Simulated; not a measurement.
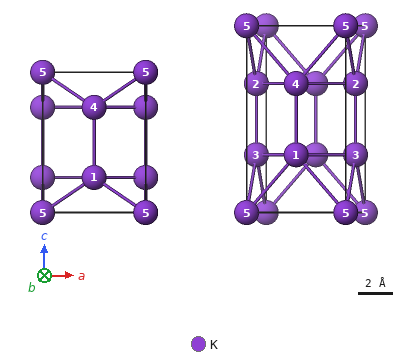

Two geometries of a crystal of K (set up in Cmmm), drawn at one scale. One is the start of a relaxation, the other its converged end. A ball-and-stick model of the cell of the calculation, seen along the b axis.

Level of theory: DFT PBEsol, scalar-relativistic, plane waves, PAW. (plane-wave cutoff 420 eV; k-point mesh 6 × 6 × 4; occupations gaussian; smearing width 0.1 eV; no spin polarisation; cell and atoms relaxed; force threshold 0.005 eV/Å; at most 80 steps)

Q: Which of the two is the end point?

A: The right one is the relaxed one. Over 16 accepted moves (18 points after the start) the energy falls by 150 meV per atom. The largest force component goes from 0.22 to 0.00045 eV/Å. Pressure: 1.20 GPa at the start and 0.00 GPa at the end. At 2 points the geometry stayed and the basis and grid were re-selected for the new cell (energy shift of 7.2 meV per atom at most each time). The largest moves relative to the cell, 0.66 Å, are those of K1, K2, K3 and K4. K1 goes along +c. Cell: a = b 6.649 → 6.027 Å (−9.4 %), c 8.367 → 11.145 Å (+33.2 %), γ 112.4° → 89.9°. Volume +18.4 %. Near-neighbour distances that change, for instance: K1–K4 4.184 → 6.893 Å, K1–K3 5.524 → 4.259 Å, K1–K5 3.928 → 4.578 Å, K1–K3 (another image) 3.701 → 4.265 Å. Bond angles that change, for instance: K5–K1–K5 115.6° → 82.3°, K4–K1–K5 122.2° → 138.8°. The space group, which depends on the tolerance, stays Cmmm (No. 65). The run took 7.2 min on 1 thread of Arm Neoverse V1, on a shared host, peak memory 0.68 GiB.
